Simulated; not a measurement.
## What a change does: geometry relaxation on MgO

System: MgO (16 atoms in the cell).
Method of run 1: DFT, PBE, plane waves, PAW, no spin polarisation.

The structure derives from an entry of the Crystallography Open Database. Text and figures count atoms from 1; the logs count them from 0 in places.

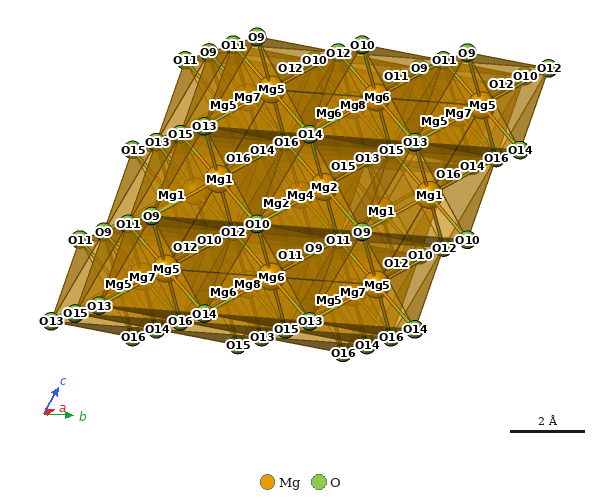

Fig. 1: The starting structure (polyhedral view of the cell of the calculation, seen at an oblique angle; polyhedra are completed across the faces of the cell; atoms are numbered from 1 in the order of the input). An atom can appear more than once, as a periodic image.

## Input, run 1
```yaml
crystal:
  lattice:
    - [0.0, 4.2538458108, -4.2538458108]
    - [4.2538458108, 4.2538458108, 0.0]
    - [4.2538458108, 0.0, -4.2538458108]
  atoms:
    - { symbol: Mg, position: [-0.001297929, -0.0006620254, 0.5016177524] }
    - { symbol: Mg, position: [-0.001297929, 0.4993379746, 0.5016177524] }
    - { symbol: Mg, position: [0.5194689353, 0.0099303814, 0.4757337134] }
    - { symbol: Mg, position: [0.498702071, 0.4993379746, 0.5016177524] }
    - { symbol: Mg, position: [-0.001297929, -0.0006620254, 1.0016177524] }
    - { symbol: Mg, position: [-0.001297929, 0.4993379746, 1.0016177524] }
    - { symbol: Mg, position: [0.498702071, -0.0006620254, 1.0016177524] }
    - { symbol: Mg, position: [0.498702071, 0.4993379746, 1.0016177524] }
    - { symbol: O, position: [0.248702071, 0.7493379746, 0.2516177524] }
    - { symbol: O, position: [0.248702071, 0.2493379746, 0.2516177524] }
    - { symbol: O, position: [0.748702071, 0.7493379746, 0.2516177524] }
    - { symbol: O, position: [0.748702071, 0.2493379746, 0.2516177524] }
    - { symbol: O, position: [0.248702071, 0.7493379746, 0.7516177524] }
    - { symbol: O, position: [0.248702071, 0.2493379746, 0.7516177524] }
    - { symbol: O, position: [0.748702071, 0.7493379746, 0.7516177524] }
    - { symbol: O, position: [0.748702071, 0.2493379746, 0.7516177524] }
basis:
  ecutwfc: 420
kpoints:
  mp_grid: { grid: [4, 4, 4] }
hamiltonian:
  xc: pbe
scf:
  occupations: { method: gaussian, width: 0.05 }
  mixing: { preconditioner: kerker }
  convergence: { dr2_threshold: 1.0e-11 }
output:
  forces: true
  eigenvalues: true
  stress: true
relax:
  adjacent_minimum: "off"
  f_tol: 0.01
  max_steps: 80
  cell: { stress_tol: 0.1 }
```

Command:
```bash
dft run input.yaml --threads 2 --pin off --max-ram 5120MiB --backend cpu --events-out ev --progress --plain --runs-dir out
```

Hardware: 2 threads of AMD EPYC (Zen 5), 32 GiB of memory available, shared host.

## Output, shortened to warnings, some set-up lines, iterations and results (run 1)
```
Basis set: ecut = 420 eV, 2975 PW (Γ), exchange–correlation on 90×90×90 points (8 copies of the dense FFT grid, shifted against one another)
Symmetry: 1 space group operations
k-points: 36 of 64 (time reversal used)
Initial density: superposition of atomic densities (neutral atoms: chi_scale 0, normalization atom), corrected by the library's trained network
[...]
SCF iter   1: F=—  HF=-19952.989079 eV  |F-HF|=—  |Δ(HF+E_count)|=         —  Δρ=5.69e-4  dr2=1.89e-4  ethr=1.77e-3  ⟨swp⟩=6.0  Hψ=11975  notcnv=0  defer=44
SCF iter   2: F=—  HF=-19952.989248 eV  |F-HF|=—  |Δ(HF+E_count)|=   1.69e-4  Δρ=2.98e-4  dr2=6.35e-5  ethr=1.48e-7  ⟨swp⟩=2.7  Hψ=5887  notcnv=0  defer=128
SCF iter   3: F=—  HF=-19952.989563 eV  |F-HF|=—  |Δ(HF+E_count)|=   3.15e-4  Δρ=1.21e-4  dr2=2.65e-5  ethr=4.96e-8  ⟨swp⟩=2.0  Hψ=3425  notcnv=0  defer=128
SCF iter   4: F=—  HF=-19952.989584 eV  |F-HF|=—  |Δ(HF+E_count)|=   2.15e-5  Δρ=3.87e-5  dr2=6.88e-6  ethr=2.07e-8  ⟨swp⟩=2.0  Hψ=3401  notcnv=0  defer=128
SCF iter   5: F=—  HF=-19952.989707 eV  |F-HF|=—  |Δ(HF+E_count)|=   1.22e-4  Δρ=2.29e-5  dr2=1.68e-6  ethr=5.37e-9  ⟨swp⟩=2.0  Hψ=3206  notcnv=0  defer=128
[... 59 lines ...]
SCF iter   7: F=—  HF=-19953.110652 eV  |F-HF|=—  |Δ(HF+E_count)|=  3.64e-12  Δρ=1.77e-7  dr2=2.05e-11  ethr=1.00e-12  ⟨swp⟩=1.0  Hψ=2880  notcnv=0
SCF iter   8: F=—  HF=-19953.110652 eV  |F-HF|=—  |Δ(HF+E_count)|=  1.09e-11  Δρ=1.32e-7  dr2=1.12e-11  ethr=1.00e-12  ⟨swp⟩=1.0  Hψ=2880  notcnv=0
SCF iter   9: F=-19953.110652 eV  HF=-19953.110652 eV  |F-HF|=7.28e-12  |Δ(HF+E_count)|=    0.00e0  Δρ=9.05e-8  dr2=5.28e-12  ethr=1.00e-12  ⟨swp⟩=4.3  Hψ=9040  notcnv=0
SCF 5 converged in 9 iterations: F = -19953.110652 eV  dr2 = 5.28e-12
relax step   5: F+E_penalty+E_count = -19953.11065222 eV  Δ(F+E_penalty+E_count) = -7.276e-12 eV  max|allowed force component| = 2.022e-4 eV/Å  Δτ_max = 0.0000 Å  P = -0.003 …
basis re-selected at this cell: Δ(F+E_penalty+E_count) = -7.276e-12 eV, ΔP = -0.000 GPa vs the last step (what re-selecting the basis moved, of the pressure what is left beyond the Pulay correction that the steps carried, after the strain that the cell walked since its last selection, with what the …
SCF converged after 9 iterations
Free energy (F): -19953.110652 eV
Harris-Foulkes:  -19953.110652 eV  (|F-HF|=7.28e-12)
Internal energy: -19953.110652 eV  (E = F + TS)
E sigma→0 (E₀):  -19953.110652 eV
Fermi energy:    10.003865 eV
--- Per-component energies (eV) ---
  E_band       = -2389.324433
  E_kinetic    = 2040.040950
  E_local      = -12968.116076  (includes V_loc(G=0)·N_el)
  E_nonlocal   = 1142.027258
  E_hartree    = 4487.860404
  E_xc         = -840.184812
  E_vxc        = -1076.532707  (∫ρ·V_xc dr)
  E_paw        = -3601.148862  (= ΣΔE_a)
  E_vpaw       = -502.484444  (= ΣTr[D̂ρ^β])
  E_aug_tail   = 0.019771  (compensation charges beyond the density's cutoff)
  E_ewald      = -10213.609284
  E_smearing   = -0.000000  (= −TS)
  E_closure    = -0.000000  (closes the sum)
  Σ components = -19953.110652   (vs F -19953.110652, Δ=0.00e0)
--- Forces (eV/Å), atoms counted from 1 ---
  atom   1  Mg    -0.00006249    -0.00014547     0.00002011
  atom   2  Mg     0.00006458     0.00007397     0.00001513
  atom   3  Mg    -0.00002227    -0.00001405     0.00001073
  atom   4  Mg     0.00003632    -0.00012170     0.00002358
  atom   5  Mg     0.00013011    -0.00020221     0.00002352
  atom   6  Mg     0.00007000    -0.00011547    -0.00002483
  atom   7  Mg     0.00009651     0.00007400    -0.00006986
  atom   8  Mg    -0.00006245    -0.00017633    -0.00007628
  atom   9  O     -0.00001232     0.00004413     0.00000067
  atom  10  O     -0.00003005     0.00009021    -0.00006061
  atom  11  O      0.00002647     0.00009432     0.00000913
  atom  12  O     -0.00003838     0.00003940     0.00001131
  atom  13  O     -0.00004091     0.00012716     0.00001229
  atom  14  O     -0.00011014     0.00009593     0.00000977
  atom  15  O     -0.00003066     0.00009082     0.00008890
  atom  16  O     -0.00001432     0.00004528     0.00000643
  max |Σ_I F_I| component: 1.25e-8 eV/Å
--- Stress (GPa, compression-positive) ---
       -0.004185       0.000513       0.000082
        0.000513       0.002299      -0.000171
[...]
```

The input of run 2 differs as follows (lines with − go, lines with + come):
```diff
-  mixing: { preconditioner: kerker }
-  convergence: { dr2_threshold: 1.0e-11 }
```

What does this change do to the results?

Both reach the same energy, so the change doesn't alter the result. The SCF takes 26 iterations over all geometry steps against 59.

## Output, shortened to warnings, some set-up lines, iterations and results (run 2)
```
Basis set: ecut = 420 eV, 2975 PW (Γ), exchange–correlation on 90×90×90 points (8 copies of the dense FFT grid, shifted against one another)
Symmetry: 1 space group operations
k-points: 36 of 64 (time reversal used)
Initial density: superposition of atomic densities (neutral atoms: chi_scale 0, normalization atom), corrected by the library's trained network
[...]
SCF iter   1: F=—  HF=-19952.989079 eV  |F-HF|=—  |Δ(HF+E_count)|=         —  Δρ=5.69e-4  dr2=1.89e-4  ethr=1.77e-3  ⟨swp⟩=6.0  Hψ=11975  notcnv=0  defer=44
SCF iter   2: F=—  HF=-19952.989248 eV  |F-HF|=—  |Δ(HF+E_count)|=   1.69e-4  Δρ=3.01e-4  dr2=4.88e-5  ethr=1.48e-7  ⟨swp⟩=2.7  Hψ=5891  notcnv=0  defer=128
SCF iter   3: F=—  HF=-19952.989642 eV  |F-HF|=—  |Δ(HF+E_count)|=   3.95e-4  Δρ=1.37e-4  dr2=1.32e-5  ethr=3.81e-8  ⟨swp⟩=2.0  Hψ=3543  notcnv=0  defer=128
SCF iter   4: F=—  HF=-19952.989707 eV  |F-HF|=—  |Δ(HF+E_count)|=   6.43e-5  Δρ=1.88e-5  dr2=7.46e-7  ethr=1.03e-8  ⟨swp⟩=2.0  Hψ=3917  notcnv=0  defer=128
SCF iter   5: F=—  HF=-19952.989707 eV  |F-HF|=—  |Δ(HF+E_count)|=   1.38e-7  Δρ=1.04e-5  dr2=1.16e-7  ethr=5.83e-10  ⟨swp⟩=2.0  Hψ=3423  notcnv=0  defer=128
[... 26 lines ...]
SCF iter   1: F=—  HF=-19953.110652 eV  |F-HF|=—  |Δ(HF+E_count)|=         —  Δρ=2.08e-6  dr2=2.90e-9  ethr=7.55e-9  ⟨swp⟩=3.3  Hψ=20696  notcnv=0
SCF iter   2: F=—  HF=-19953.110652 eV  |F-HF|=—  |Δ(HF+E_count)|=   8.76e-8  Δρ=1.60e-6  dr2=2.07e-9  ethr=2.27e-12  ⟨swp⟩=4.1  Hψ=8302  notcnv=0
SCF iter   3: F=-19953.110652 eV  HF=-19953.110652 eV  |F-HF|=1.75e-10  |Δ(HF+E_count)|=  3.64e-12  Δρ=9.33e-7  dr2=6.06e-10  ethr=1.00e-12  ⟨swp⟩=3.6  Hψ=10767  notcnv=0
SCF 5 converged in 3 iterations: F = -19953.110652 eV  dr2 = 6.06e-10
relax step   5: F+E_penalty+E_count = -19953.11065203 eV  Δ(F+E_penalty+E_count) = -1.710e-10 eV  max|allowed force component| = 2.910e-4 eV/Å  Δτ_max = 0.0000 Å  P = -0.003 …
basis re-selected at this cell: Δ(F+E_penalty+E_count) = -1.710e-10 eV, ΔP = -0.000 GPa vs the last step (what re-selecting the basis moved, of the pressure what is left beyond the Pulay correction that the steps carried, after the strain that the cell walked since its last selection, with what the …
SCF converged after 3 iterations
Free energy (F): -19953.110652 eV
Harris-Foulkes:  -19953.110652 eV  (|F-HF|=1.75e-10)
Internal energy: -19953.110652 eV  (E = F + TS)
E sigma→0 (E₀):  -19953.110652 eV
Fermi energy:    10.003859 eV
--- Per-component energies (eV) ---
  E_band       = -2389.324827
  E_kinetic    = 2040.040885
  E_local      = -12968.117590  (includes V_loc(G=0)·N_el)
  E_nonlocal   = 1142.027231
  E_hartree    = 4487.860925
  E_xc         = -840.184793
  E_vxc        = -1076.532681  (∫ρ·V_xc dr)
  E_paw        = -3601.148867  (= ΣΔE_a)
  E_vpaw       = -502.484461  (= ΣTr[D̂ρ^β])
  E_aug_tail   = 0.019771  (compensation charges beyond the density's cutoff)
  E_ewald      = -10213.608214
  E_smearing   = -0.000000  (= −TS)
  E_closure    = -0.000000  (closes the sum)
  Σ components = -19953.110652   (vs F -19953.110652, Δ=0.00e0)
--- Forces (eV/Å), atoms counted from 1 ---
  atom   1  Mg    -0.00001040    -0.00017743    -0.00004515
  atom   2  Mg     0.00008429    -0.00003052    -0.00002264
  atom   3  Mg    -0.00017415     0.00028891     0.00006208
  atom   4  Mg     0.00010762    -0.00017813     0.00000615
  atom   5  Mg     0.00007338    -0.00018368     0.00000577
  atom   6  Mg     0.00007473    -0.00011722    -0.00002693
  atom   7  Mg     0.00009135    -0.00003074    -0.00003652
  atom   8  Mg    -0.00001006    -0.00018252    -0.00001554
  atom   9  O     -0.00002088     0.00006248     0.00000208
  atom  10  O     -0.00002862     0.00008835    -0.00006899
  atom  11  O      0.00004747     0.00009273     0.00000866
  atom  12  O     -0.00003736     0.00000188     0.00001095
  atom  13  O     -0.00003896     0.00008697     0.00001157
  atom  14  O     -0.00009141     0.00009333     0.00000910
  atom  15  O     -0.00002904     0.00008858     0.00008385
  atom  16  O     -0.00002395     0.00006415     0.00001106
  max |Σ_I F_I| component: 3.29e-5 eV/Å
--- Stress (GPa, compression-positive) ---
       -0.004177       0.000580       0.000093
        0.000580       0.002085      -0.000193
[...]
```

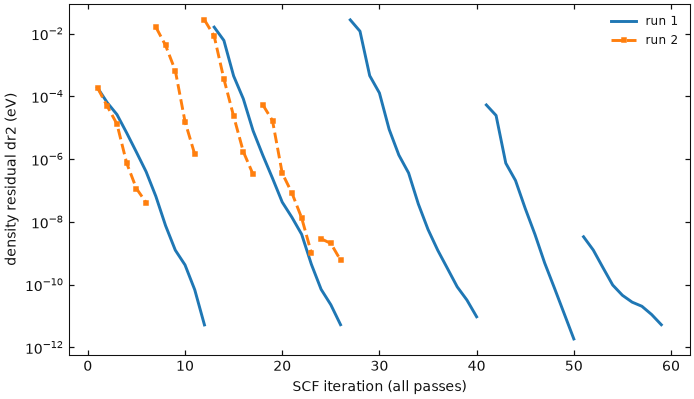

Fig. 2: Convergence of the two runs: density residual dr2 against the SCF iteration. A break in a curve parts two SCF passes. Run 1 takes 59 iterations in all, and run 2 takes 26.

## The two runs side by side

```csv
quantity,run 1,run 2
outcome,converged,converged
free energy per atom (eV),−1247.0694,−1247.0694
gap on the mesh (eV),4.46,4.46
pressure (GPa),0.00,0.00
largest force (eV/Å),0.000,0.000
SCF iterations,59,26
irreducible k-points,36,36
wall time (shared host),38 s,27 s
```
